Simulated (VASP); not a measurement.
Geometry relaxation of CO2 (part 4 of 4)

The same run, continued: CO2 (I-42d, 6 atoms in the cell); Kohn-Sham DFT of a periodic cell, RPBE, VASP PAW PBE potentials, recommended, no spin polarisation (VASP 6.6.1); cutoff 600 eV, 12×12×12 k-mesh, Gaussian smearing of 0.03 eV. The structure derives from an entry of the Crystallography Open Database.

Geometry of the input (Å; fractional positions):
```
-1.7759  1.7759  2.9592
1.7759  -1.7759  2.9592
1.7759  1.7759  -2.9592
C  0.0000  0.0000  0.0000
C  0.7500  0.2500  0.5000
O  0.3750  0.3390  0.4640
O  0.6610  0.1250  0.0360
O  0.8750  0.9110  0.5360
O  0.0890  0.6250  0.9640
```

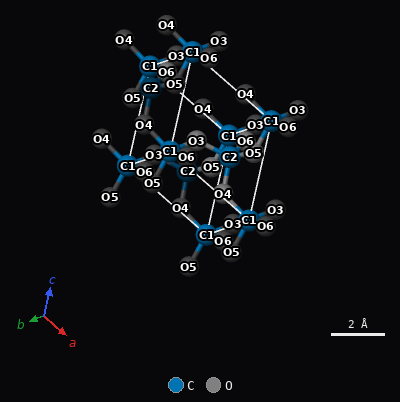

**Figure 1.** The geometry at step 12 of the log (ball-and-stick view of the cell of the calculation, seen at an oblique angle; neighbours outside the cell are drawn fainter; atoms are numbered from 1 in the order of the input).

**Trajectory as extended XYZ, continued**
```
6
Lattice="-2.0132 2.0132 3.0113 2.0132 -2.0132 3.0113 2.0132 2.0132 -3.0113" Properties=species:S:1:pos:R:3:forces:R:3 step=10 energy=-40.94456
C     0.0000    0.0000    0.0000    0.0000   0.0000   0.0000
C     0.0000    2.0132    1.5056    0.0000   0.0000   0.0000
O     0.6486    1.0066    0.7528   -0.0228   0.0000   0.0000
O    -1.0066    1.3646    2.2585    0.0000   0.0228   0.0000
O     1.3646    1.0066    3.7641    0.0228   0.0000   0.0000
O     3.0198    0.6486   -0.7528    0.0000  -0.0228   0.0000
6
Lattice="-2.0070 2.0070 3.0076 2.0070 -2.0070 3.0076 2.0070 2.0070 -3.0076" Properties=species:S:1:pos:R:3:forces:R:3 step=11 energy=-40.94419
C     0.0000    0.0000    0.0000    0.0000   0.0000   0.0000
C     0.0000    2.0070    1.5038    0.0000   0.0000   0.0000
O     0.6466    1.0035    0.7519    0.0817   0.0000   0.0000
O    -1.0035    1.3604    2.2557    0.0000  -0.0817   0.0000
O     1.3604    1.0035    3.7595   -0.0817   0.0000   0.0000
O     3.0105    0.6466   -0.7519    0.0000   0.0817   0.0000
6
Lattice="-2.0106 2.0106 3.0098 2.0106 -2.0106 3.0098 2.0106 2.0106 -3.0098" Properties=species:S:1:pos:R:3:forces:R:3 step=12 energy=-40.94493
C     0.0000    0.0000    0.0000    0.0000   0.0000   0.0000
C     0.0000    2.0106    1.5049    0.0000   0.0000   0.0000
O     0.6478    1.0053    0.7524    0.0201   0.0000   0.0000
O    -1.0053    1.3629    2.2573    0.0000  -0.0201   0.0000
O     1.3629    1.0053    3.7622   -0.0201   0.0000   0.0000
O     3.0160    0.6478   -0.7524    0.0000   0.0201   0.0000
6
Lattice="-2.0091 2.0091 3.0129 2.0091 -2.0091 3.0129 2.0091 2.0091 -3.0129" Properties=species:S:1:pos:R:3:forces:R:3 step=13 energy=-40.94516
C     2.0091   -2.0091    3.0129    0.0000   0.0000   0.0000
C     0.0000    2.0091    1.5064    0.0000   0.0000   0.0000
O     0.6483    1.0046    0.7532    0.0113   0.0000   0.0000
O    -1.0046    1.3608    2.2596    0.0000  -0.0113   0.0000
O     1.3608    1.0046    3.7661   -0.0113   0.0000   0.0000
O     3.0137    0.6483   -0.7532    0.0000   0.0113   0.0000
6
Lattice="-2.0067 2.0067 3.0179 2.0067 -2.0067 3.0179 2.0067 2.0067 -3.0179" Properties=species:S:1:pos:R:3:forces:R:3 step=14 energy=-40.94530
C     0.0000    0.0000    0.0000    0.0000   0.0000   0.0000
C     0.0000    2.0067    1.5089    0.0000   0.0000   0.0000
O     0.6493    1.0033    0.7545   -0.0011   0.0000   0.0000
O    -1.0033    1.3574    2.2634    0.0000   0.0011   0.0000
O     1.3574    1.0033    3.7724    0.0011   0.0000   0.0000
O     3.0100    0.6493   -0.7545    0.0000  -0.0011   0.0000
```

**Key numbers**

```csv
quantity,value
outcome,converged
space group (tolerance 0.01 Å),I-42d (122)
electrons treated,32
free energy,−40.9453 eV
Fermi energy,2.114 eV
gap on the k-point mesh,7.65 eV
pressure,−0.01 GPa
final volume,48.61 Å³
largest force (length of the vector) at the end,0.001 eV/Å
final cell,"a = 4.143 Å, b = 4.143 Å, c = 4.143 Å, α = 122.05°, β = 122.05°, γ = 86.48°"
hardware,"2 threads of Intel Xeon @ 2.50GHz (Skylake/Cascade Lake), 160 GiB of memory available, shared host"
wall time,11 min (CPU time 22 min)
peak memory,0.24 GiB
```

The volume changed by more than 5 % on the plane waves of the start, so the result carries a basis error; a second relaxation from the end is advised.
